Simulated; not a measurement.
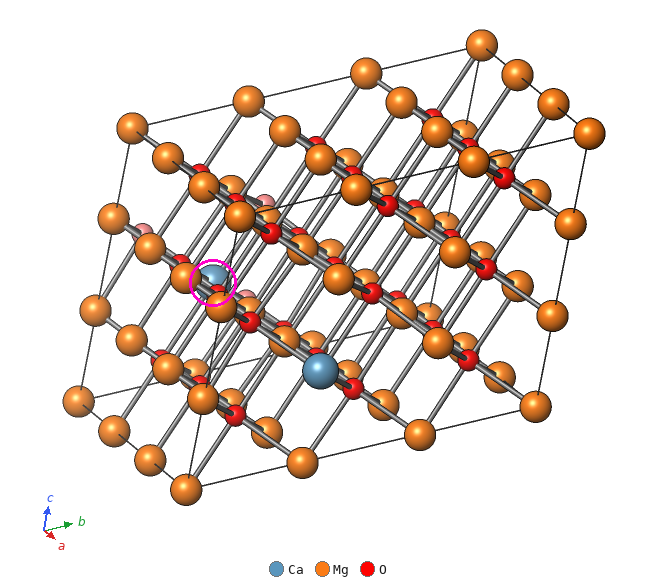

The structure above is drawn in ball-and-stick style and viewed slightly off an axis. Atoms at the boundary of the simulation cell (the box) are drawn once for each face, edge or corner they touch. The neighbours of the ringed atom that lie outside the box are added in fainter colours.

Lattice: a = 9.023 Å, b = 9.023 Å, c = 9.023 Å, α = 60.00°, β = 60.00°, γ = 60.00°.

The composition is CaMg26O27.

Q: What lattice type does the structure have?

A: Face-centred cubic.

Q: What are the neighbours of Mg?

A: Six O in an octahedral arrangement at about 2.0 to 2.1 Å.

Q: Describe the connectivity.

A: The bonds build a three-dimensional framework.

The structure comes from a structure listed in the Materials Project, repeated into a supercell with a point defect put in. The atoms were relaxed in a fixed cell with DFT PBE, scalar-relativistic, plane waves, PAW.

The PBE relaxation behind this (54 atoms in its input) took 26 s of wall time on 8 threads of Arm Neoverse V2, with a peak memory of 2 GiB. The host was shared with other jobs. The program was a development build.
